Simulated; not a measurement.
Input structure:

Space group Cmm2 (No. 35). a = 6.318 Å, b = 6.318 Å, c = 11.935 Å, α = 90.00°, β = 90.00°, γ = 90.00°
```
atom  site  symmetry       x       y       z
  Al    2a       mm2  0.0000  0.0000  0.6092
  Al    2a       mm2  0.0000  0.0000  0.2349
  Ga    4c       ..2  0.7500  0.7500  0.0477
  Ga    4c       ..2  0.7500  0.7500  0.4220
  Ga    2b       mm2  0.5000  0.0000  0.6092
  Ga    2b       mm2  0.5000  0.0000  0.2349
   N    4d       .m.  0.2450  0.0000  0.1432
   N    4d       .m.  0.2450  0.0000  0.5175
   N    4e       m..  0.5000  0.7450  0.7009
   N    4e       m..  0.5000  0.7450  0.3266
```

### Work out the structure from the coordinates.

The formula is AlGa₃N₄. Space group: Cmm2 (No. 35). Lattice: base-centred orthorhombic. The cell has 32 atoms, namely 4 Al, 12 Ga, 16 N. The polyhedra are AlN4 tetrahedra; they share no atoms with one another. The Al atoms are each bonded to four N in a tetrahedral arrangement at 1.90 Å. Counting contacts within bonding distance, the coordination numbers are Ga 2 to 4 (mean 3.3) and N 2 to 4 (mean 3.5). The contacts within bonding distance build AlGa3N4 layers parallel to (001).

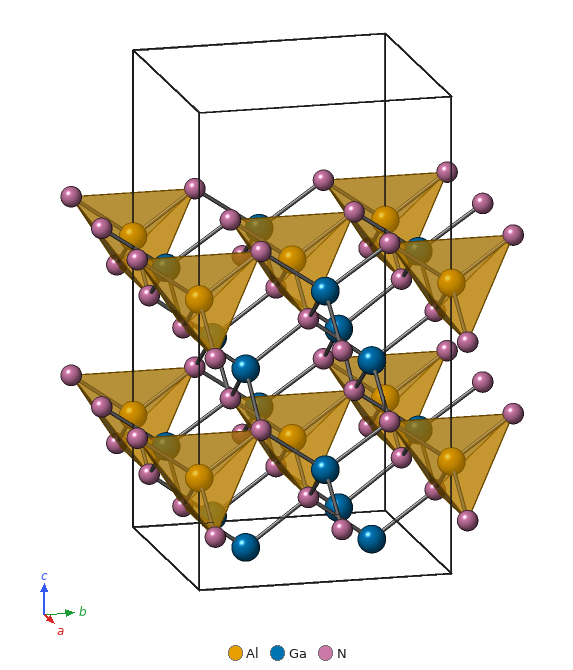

Polyhedral drawing of the structure, looking slightly off an axis. The wireframe shows the conventional unit cell. Some atoms of the next cells are drawn as well. Colours: aluminium orange, gallium blue, nitrogen pink.

The cell started as a structure listed in the Materials Project. The crystal was then opened or pressed together across a cut. It went into a calculation with the program.

At this level of theory the run's own cell isn't at rest (forces up to 2.1 eV/Å), so its distances can differ from those at equilibrium, the more so the softer the solid.

Time and hardware: the PBEsol single point behind this (16 atoms in its input) took 40 s (wall time) on 2 threads of Arm Neoverse V1, with a peak memory of 0.68 GiB. Command: `dft run input.yaml --threads 2 --pin off --max-ram 5120MiB --backend cpu --events-out ev --progress --plain --runs-dir out`. The host was shared, so the time is rough. The program was a development build.
